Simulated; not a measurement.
System: SiO₂, space group I-42d (No. 122).

Structure:
```cif
data_structure
_symmetry_space_group_name_H-M 'P 1'
_symmetry_Int_Tables_number 1
_cell_length_a 5.0406
_cell_length_b 5.0406
_cell_length_c 5.0406
_cell_angle_alpha 121.462
_cell_angle_beta 121.462
_cell_angle_gamma 87.486
_cell_volume 88.47
loop_
_atom_site_label
_atom_site_type_symbol
_atom_site_fract_x
_atom_site_fract_y
_atom_site_fract_z
_atom_site_occupancy
Si1 Si 0.00000 0.00000 0.00000 1
Si2 Si 0.75000 0.25000 0.50000 1
O1 O 0.97388 0.62500 0.84888 1
O2 O 0.37500 0.22388 0.34888 1
O3 O 0.77612 0.12500 0.15112 1
O4 O 0.87500 0.02612 0.65112 1
```

Method: optical phonons of an insulator on the approach to the zone centre along x, y and z with the field of polar modes, imaginary frequencies are negative; plane waves with PAW datasets. Level: LDA, no spin polarisation.

- wave cutoff: 420 eV
- k mesh: 6×6×6
- occupations: fixed
- pressure: 0 GPa

Describe the result: the polar optical modes, transverse and longitudinal, for each direction of approach to the zone centre.

Along x the polar lines lie at 426.2, 447.4, 500.6, 781.1, 796.9, 1079.0, 1089.2, 1232.5 cm⁻¹; along y the polar lines lie at 426.2, 447.4, 500.6, 781.1, 796.9, 1079.0, 1089.2, 1232.5 cm⁻¹; along z the polar lines lie at 447.4, 502.4, 781.1, 1089.2, 1231.3 cm⁻¹ (lines above 2 % of the strongest).

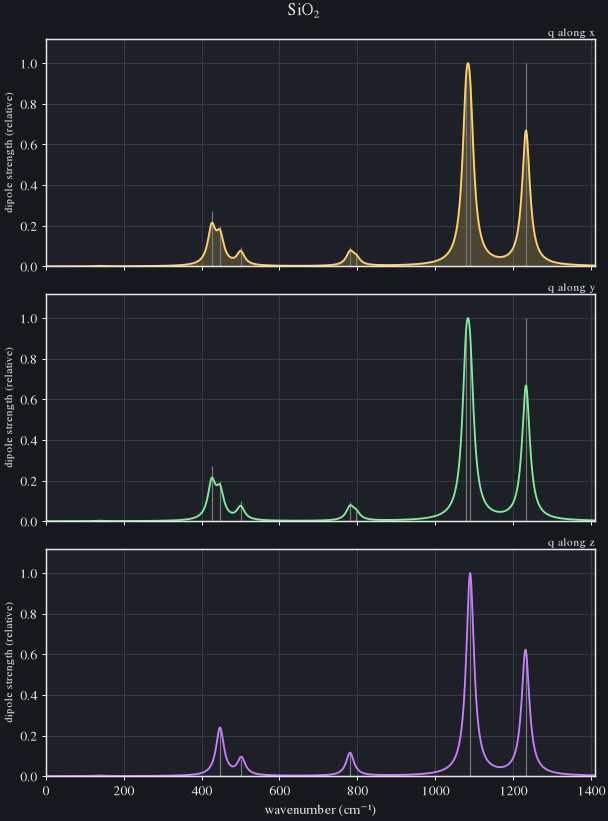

Lines are broadened by Lorentzians of 24 cm⁻¹ full width; each panel is scaled to its strongest line.

Run time: the LDA phonon run behind this took 79 s on 2 threads of AMD EPYC 7B13 (Zen 3), with a peak memory of 1.1 GiB. Launch command: `dft run input.yaml --threads 2 --pin off --max-ram 7168MiB --backend cpu --events-out ev --progress --plain --runs-dir out`. The host was shared with other jobs. The program was a development build.
